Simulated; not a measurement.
## Electronic structure of KTaO$_{3}$ in real space

Input

```
crystal:
  lattice:
    - [3.9883, 0.0, 0.0]
    - [0.0, 3.9883, 0.0]
    - [0.0, 0.0, 3.9883]
  atoms:
    - { symbol: Ta, position: [0.0, 0.0, 0.0] }
    - { symbol: K, position: [0.5, 0.5, 0.5] }
    - { symbol: O, position: [0.0, 0.0, 0.5] }
    - { symbol: O, position: [0.0, 0.5, 0.0] }
    - { symbol: O, position: [0.5, 0.0, 0.0] }
hamiltonian:
  xc: { exchange: b88, correlation: pbe }
  pseudopotentials: { kind: paw }
kpoints:
  mp_grid: { grid: [7, 7, 7] }
scf:
  occupations: { method: fermi_dirac, width: 0.05 }
output:
  forces: true
  stress: true
  write_density: true
  write_potential: true
  elf: true
  volumetric_format: npy
relax:
  f_tol: 0.01
  max_steps: 40
  cell: { stress_tol: 0.05 }
```

Command:

```sh
dft run input.yaml --threads 2 --pin off --max-ram 5120MiB --backend cpu --events-out ev --progress --plain --runs-dir out
```

Below, planes, directions and counts refer to the conventional cell (a = 4.02 Å, b = 4.02 Å, c = 4.02 Å, α = 90.00°, β = 90.00°, γ = 90.00°).

The fields are those of the relaxed geometry.

Space group Pm-3m.

All numbers below come from Kohn-Sham DFT of a periodic cell, BPBE, built-in PAW.

In a PAW calculation such maps are meaningful between the atoms, not at the nuclei.

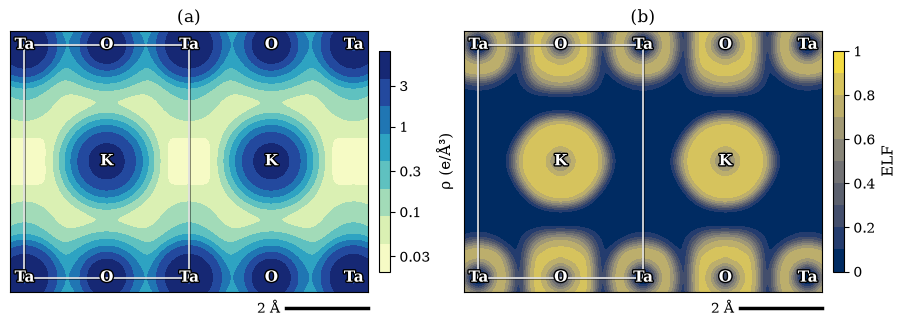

Figure 1. (a) valence electron density; (b) electron localisation function on the (011̄) plane of the conventional cell.

Interpret the plot.

Atoms in the plane: Ta, K and O. Ta–O (2.01 Å): ρ is about 0.83 e/Å³ halfway; the ELF peaks at about 0.80 in the valence shell of O, 0.6 Å from its nucleus, and drops to about 0.20 between the two atoms; no shared electron pair shows on this line. K–O (2.84 Å): the density is about 0.09 e/Å³ at the midpoint; the ELF is about 0.05 at the midpoint; an ionic contact with no shared pair. Between the atoms the lowest density in this plane is 0.02 e/Å³. The features right at Ta and K lie inside the PAW spheres, where the map follows smoothed inner orbitals and isn't to be read closely.

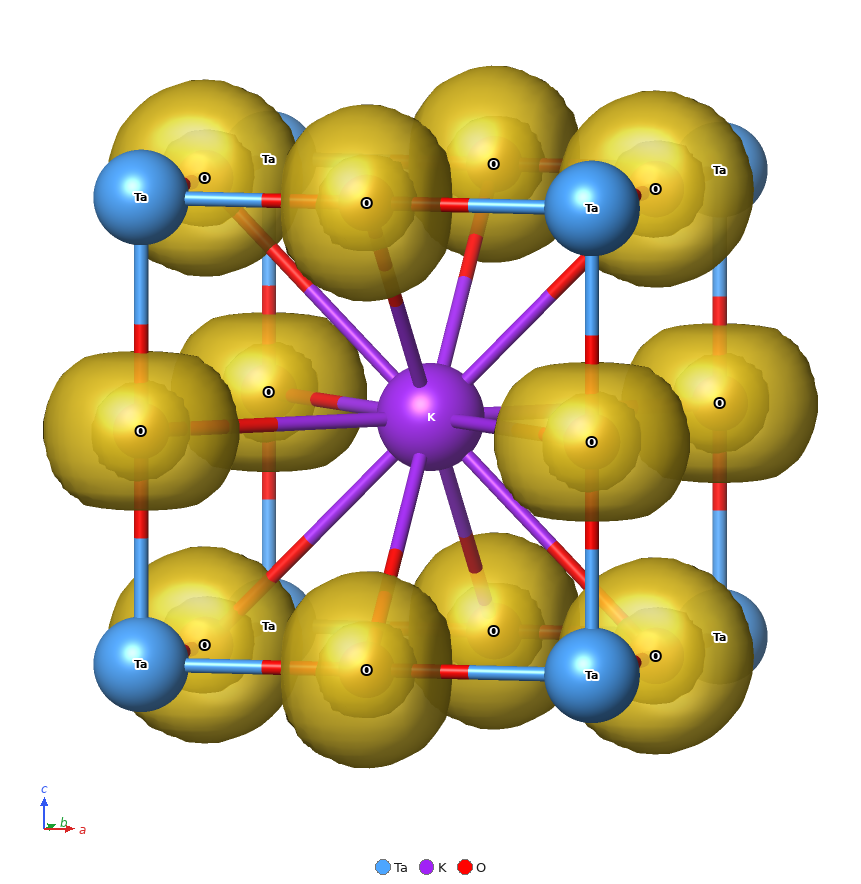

Figure 2. Isosurface of the ELF at 0.75 (yellow), seen at an oblique angle. Only the valence region is drawn (cores and ρ < 0.01 e/Å³ removed). Sticks mark near contacts.

What do the ELF domains correspond to?

The surface consists of three regions wrapped around O (the valence shell of each), counted in one cell of 5 atoms. Regions shared between cells count once.

Does the calculation give a band gap?

It is gapped, with a Kohn–Sham gap of 2.2 eV at the computed k-points, an upper bound to the gap of this method.

Cost: the BPBE cell relaxation behind this (5 atoms in its input) needed 6.8 s of wall time on 2 threads of Arm Neoverse V1, with a peak memory of 0.35 GiB. The host was shared, and the program was a development build.
